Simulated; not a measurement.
**Pt: a changed input and its effect**

System: Pt (Fm-3m, 1 atom in the cell).
Method of the first run: DFT r2SCAN, scalar-relativistic, plane waves, PAW, no spin polarisation.

The structure derives from an entry of the Crystallography Open Database. Text and figures count atoms from 1; the logs count them from 0 in places.

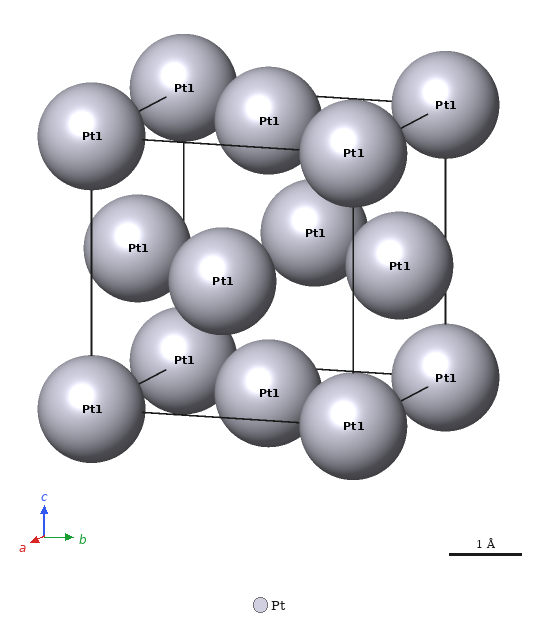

Fig. 1: The structure (spheres-only view of the cell 4 times as large as that of the calculation, set on its symmetry axes, seen slightly off an axis; atoms are numbered from 1 in the order of the input).

**Input, the first run**
```yaml
crystal:
  lattice:
    - [0.0, 1.9501933738, 1.9501933738]
    - [1.9501933738, 0.0, 1.9501933738]
    - [1.9501933738, 1.9501933738, 0.0]
  atoms:
    - { symbol: Pt, position: [0.0, 0.0, 0.0] }
basis:
  ecutwfc: 500
kpoints:
  mp_grid: { grid: [18, 18, 18] }
hamiltonian:
  xc: r2scan
scf:
  occupations: { method: gaussian, width: 0.1 }
output:
  forces: true
  stress: true
  eigenvalues: true
```

Launched with:
```bash
dft run input.yaml --threads 1 --pin off --max-ram 2560MiB --backend cpu --events-out ev --progress --plain --runs-dir out
```

Hardware: 1 thread of Intel Xeon @ 2.50GHz (Skylake/Cascade Lake), 128 GiB of memory available, shared host.

**Output, shortened to warnings, some set-up lines, iterations and results (the first run)**
```
Basis set: ecut = 500 eV, 339 PW (Γ), exchange–correlation on 96×96×96 points (64 copies of the dense FFT grid, shifted against one another)
Symmetry: 48 space group operations
k-points: 195 of 5832
Initial density: superposition of atomic densities (neutral atoms: chi_scale 0, normalization atom), corrected by the library's trained network
[...]
SCF iter   1: F=—  HF=-12536.770403 eV  |F-HF|=—  |Δ(HF+E_count)|=         —  Δρ=1.35e-2  dr2=2.05e-2  dr2_τ=1.23e-2  ethr=1.77e-3  ⟨swp⟩=5.0  Hψ=13853  notcnv=0
SCF iter   2: F=—  HF=-12536.775285 eV  |F-HF|=—  |Δ(HF+E_count)|=   4.88e-3  Δρ=6.50e-3  dr2=4.07e-3  dr2_τ=6.21e-4  ethr=1.14e-4  ⟨swp⟩=2.1  Hψ=4592  notcnv=0  defer=3
SCF iter   3: F=—  HF=-12536.775607 eV  |F-HF|=—  |Δ(HF+E_count)|=   3.22e-4  Δρ=1.11e-3  dr2=1.06e-4  dr2_τ=7.50e-6  ethr=2.26e-5  ⟨swp⟩=2.0  Hψ=3341  notcnv=0  defer=3
SCF iter   4: F=—  HF=-12536.775656 eV  |F-HF|=—  |Δ(HF+E_count)|=   4.96e-5  Δρ=1.95e-4  dr2=4.44e-6  dr2_τ=5.04e-7  ethr=5.88e-7  ⟨swp⟩=2.0  Hψ=3479  notcnv=0  defer=3
SCF iter   5: F=—  HF=-12536.775658 eV  |F-HF|=—  |Δ(HF+E_count)|=   2.02e-6  Δρ=3.60e-5  dr2=8.45e-8  dr2_τ=1.17e-8  ethr=2.47e-8  ⟨swp⟩=2.7  Hψ=4326  notcnv=0  defer=3
SCF iter   6: F=-12536.775659 eV  HF=-12536.775659 eV  |F-HF|=1.17e-8  |Δ(HF+E_count)|=   9.35e-8  Δρ=1.82e-5  dr2=2.42e-8  dr2_τ=2.07e-9  ethr=4.70e-10  ⟨swp⟩=2.9  Hψ=8964  …
SCF 1 converged in 6 iterations: F = -12536.775659 eV  dr2 = 2.42e-8
SCF converged after 6 iterations
Free energy (F): -12536.775659 eV
Harris-Foulkes:  -12536.775659 eV  (|F-HF|=1.17e-8)
Internal energy: -12536.765824 eV  (E = F + TS)
E sigma→0 (E₀):  -12536.770741 eV
Entropy (-TS):   -0.009834 eV (-9.834 meV/atom)
Fermi energy:    23.652807 eV
--- Per-component energies (eV) ---
  E_band       = -139.323998
  E_kinetic    = 639.091588
  E_local      = -1443.865570  (includes V_loc(G=0)·N_el)
  E_nonlocal   = 202.014142
  E_hartree    = 538.996268
  E_xc         = -250.686443
  E_vxc        = -338.360527  (∫ρ·V_xc dr)
  E_paw        = -9479.971042  (= ΣΔE_a)
  E_vpaw       = -297.798828  (= ΣTr[D̂ρ^β])
  E_aug_tail   = 0.000167  (compensation charges beyond the density's cutoff)
  E_vtau       = 21.597409  (kinetic-family band-sum trace: ∫τ·v_τ [+ j·A + Jᵃ·Aᵃ] dr)
  E_ewald      = -2742.113441
  E_core_change = -0.231494  (= ΣΔE_core)
  E_smearing   = -0.009834  (= −TS)
  E_closure    = -0.000000  (closes the sum)
  Σ components = -12536.775659   (vs F -12536.775659, Δ=0.00e0)
--- Forces (eV/Å), atoms counted from 1 ---
  atom   1  Pt    -0.00000000    -0.00000000    -0.00000000
  max |Σ_I F_I| component: 8.63e-32 eV/Å
--- Stress (GPa, compression-positive) ---
        8.980786       0.000000      -0.000000
        0.000000       8.980786      -0.000000
       -0.000000      -0.000000       8.980786
  P = ⅓ Tr σ = 8.9808 GPa (89.808 kbar)
```

For the second run the input was changed thus:
```diff
-    - [0.0, 1.9501933738, 1.9501933738]
-    - [1.9501933738, 0.0, 1.9501933738]
-    - [1.9501933738, 1.9501933738, 0.0]
+    - [0.0, 1.9609, 1.9609]
+    - [1.9609, 0.0, 1.9609]
+    - [1.9609, 1.9609, 0.0]
-  mp_grid: { grid: [18, 18, 18] }
+  mp_grid: { grid: [8, 8, 8] }
```

How does the second run compare with the first run?

With the same functional and potentials, the second run lies 7.1 meV per atom higher (other lines of the input change too). The pressure goes from 8.98 to 3.24 GPa. The volume per atom goes from 14.83 to 15.08 Å³. The number of SCF iterations is the same. The irreducible k-points go from 195 to 29. The plane waves at Γ go from 339 to 387.

**Output, shortened to warnings, some set-up lines, iterations and results (the second run)**
```
Basis set: ecut = 500 eV, 387 PW (Γ), exchange–correlation on 96×96×96 points (64 copies of the dense FFT grid, shifted against one another)
Symmetry: 48 space group operations
k-points: 29 of 512
Initial density: superposition of atomic densities (neutral atoms: chi_scale 0, normalization atom), corrected by the library's trained network
[...]
SCF iter   1: F=—  HF=-12536.760193 eV  |F-HF|=—  |Δ(HF+E_count)|=         —  Δρ=1.03e-2  dr2=1.05e-2  dr2_τ=1.14e-2  ethr=1.77e-3  ⟨swp⟩=4.9  Hψ=2047  notcnv=0
SCF iter   2: F=—  HF=-12536.767963 eV  |F-HF|=—  |Δ(HF+E_count)|=   7.77e-3  Δρ=5.17e-3  dr2=2.14e-3  dr2_τ=3.66e-4  ethr=5.83e-5  ⟨swp⟩=2.7  Hψ=795  notcnv=0  defer=1
SCF iter   3: F=—  HF=-12536.768475 eV  |F-HF|=—  |Δ(HF+E_count)|=   5.12e-4  Δρ=8.83e-4  dr2=6.30e-5  dr2_τ=5.07e-6  ethr=1.19e-5  ⟨swp⟩=2.0  Hψ=512  notcnv=0  defer=1
SCF iter   4: F=—  HF=-12536.768517 eV  |F-HF|=—  |Δ(HF+E_count)|=   4.26e-5  Δρ=1.32e-4  dr2=1.95e-6  dr2_τ=2.92e-7  ethr=3.50e-7  ⟨swp⟩=2.0  Hψ=530  notcnv=0  defer=1
SCF iter   5: F=-12536.768518 eV  HF=-12536.768517 eV  |F-HF|=6.48e-8  |Δ(HF+E_count)|=   7.02e-8  Δρ=2.76e-5  dr2=4.36e-8  dr2_τ=9.03e-9  ethr=1.09e-8  ⟨swp⟩=2.7  Hψ=621  …
SCF iter   6: F=-12536.768518 eV  HF=-12536.768518 eV  |F-HF|=7.43e-9  |Δ(HF+E_count)|=   7.03e-8  Δρ=1.30e-5  dr2=1.20e-8  dr2_τ=1.04e-9  ethr=2.42e-10  ⟨swp⟩=2.7  Hψ=1335  …
SCF 1 converged in 6 iterations: F = -12536.768518 eV  dr2 = 1.20e-8
SCF converged after 6 iterations
Free energy (F): -12536.768518 eV
Harris-Foulkes:  -12536.768518 eV  (|F-HF|=7.43e-9)
Internal energy: -12536.760124 eV  (E = F + TS)
E sigma→0 (E₀):  -12536.764321 eV
Entropy (-TS):   -0.008394 eV (-8.394 meV/atom)
Fermi energy:    23.053165 eV
--- Per-component energies (eV) ---
  E_band       = -147.914088
  E_kinetic    = 638.056817
  E_local      = -1464.245450  (includes V_loc(G=0)·N_el)
  E_nonlocal   = 201.778701
  E_hartree    = 545.215327
  E_xc         = -250.400518
  E_vxc        = -337.955948  (∫ρ·V_xc dr)
  E_paw        = -9479.792302  (= ΣΔE_a)
  E_vpaw       = -297.565994  (= ΣTr[D̂ρ^β])
  E_aug_tail   = 0.000140  (compensation charges beyond the density's cutoff)
  E_vtau       = 21.583656  (kinetic-family band-sum trace: ∫τ·v_τ [+ j·A + Jᵃ·Aᵃ] dr)
  E_ewald      = -2727.141345
  E_core_change = -0.231494  (= ΣΔE_core)
  E_smearing   = -0.008394  (= −TS)
  E_closure    = 0.000000  (closes the sum)
  Σ components = -12536.768518   (vs F -12536.768518, Δ=0.00e0)
--- Forces (eV/Å), atoms counted from 1 ---
  atom   1  Pt    -0.00000000    -0.00000000     0.00000000
  max |Σ_I F_I| component: 8.63e-32 eV/Å
--- Stress (GPa, compression-positive) ---
        3.243804       0.000000      -0.000000
        0.000000       3.243804      -0.000000
        0.000000       0.000000       3.243804
  P = ⅓ Tr σ = 3.2438 GPa (32.438 kbar)
```

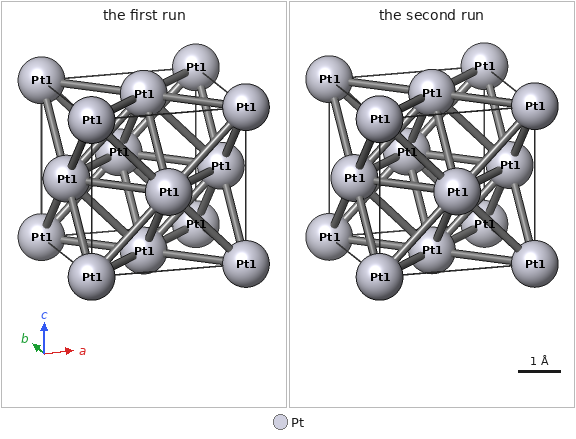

Fig. 2: The two input geometries at one scale (ball-and-stick view of the cell 4 times as large as that of the calculation, set on its symmetry axes, seen slightly off an axis). No atom moves by more than 0.005 Å relative to the cell. The drawn cell changes as follows: a = b = c 3.900 → 3.922 Å (+0.5 %); the volume changes by +1.7 %. Among the contacts that change: Pt1–Pt1 2.758 → 2.773 Å.

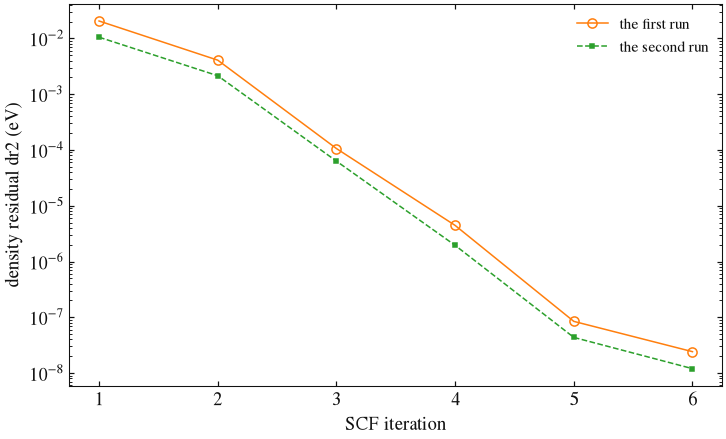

Fig. 3: Convergence of the two runs: density residual dr2 against the SCF iteration. The first run takes 6 iterations in all, and the second run takes 6.

**The two runs side by side**

| quantity | the first run | the second run |
| --- | --- | --- |
| outcome | converged | converged |
| free energy per atom (eV) | −12536.7757 | −12536.7685 |
| energy per atom, smearing taken to zero (eV) | −12536.7707 | −12536.7643 |
| gap on the mesh (eV) | 0.00 | 0.00 |
| pressure (GPa) | 8.98 | 3.24 |
| volume per atom (Å³) | 14.83 | 15.08 |
| largest force (eV/Å) | 0.000 | 0.000 |
| SCF iterations | 6 | 6 |
| irreducible k-points | 195 | 29 |
| plane waves at Γ | 339 | 387 |
| wall time (shared host) | 6.1 s | 1.7 s |

For both runs: Spin–orbit coupling is left out, which matters for Pt. For the first run: The cell is under a pressure of 9.0 GPa at this level, so it is not at its volume of zero pressure.
